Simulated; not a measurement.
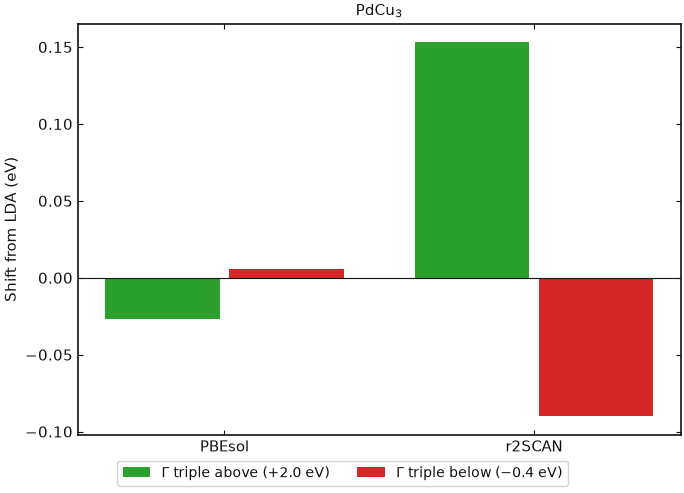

Levels near the Fermi level of PdCu₃, space group Pm-3m, 4 atoms in the cell (cubic a = 3.690 Å), a metal, by three methods on one cell, as shifts from LDA. Each level is counted from the Fermi level of its run and named by k point, degeneracy (spin aside) and side; the legend gives its LDA energy. The cell is at −11 GPa in LDA.

**Which method departs most from LDA, and how?**

r2SCAN: it moves Γ triple above by +0.15 eV and Γ triple below by −0.09 eV. At these levels the other method stays within 0.03 eV of LDA.

| method | Γ triple above (eV) | Γ triple below (eV) |
| --- | --- | --- |
| LDA | 2.04 | −0.40 |
| PBEsol | 2.01 | −0.40 |
| r2SCAN | 2.19 | −0.49 |

Settings. LDA: all-electron LAPW, 7×7×7 k mesh, Fermi-Dirac smearing of 0.05 eV. PBEsol: all-electron LAPW, 7×7×7 k mesh, Fermi-Dirac smearing of 0.05 eV. r2SCAN: all-electron LAPW, 7×7×7 k mesh, Fermi-Dirac smearing of 0.05 eV. No run carries moments or holds spin-orbit coupling.

The Fermi levels are those of this mesh and smearing.

Wall-clock times with 4 atoms in the input: LDA single point, 11 s; PBEsol single point, 11 s; r2SCAN single point, 14 s. They ran on 2 threads of Intel Xeon Platinum 8488C (Sapphire Rapids). This isn't a like-for-like benchmark. The hosts were shared, and the program was a development build.
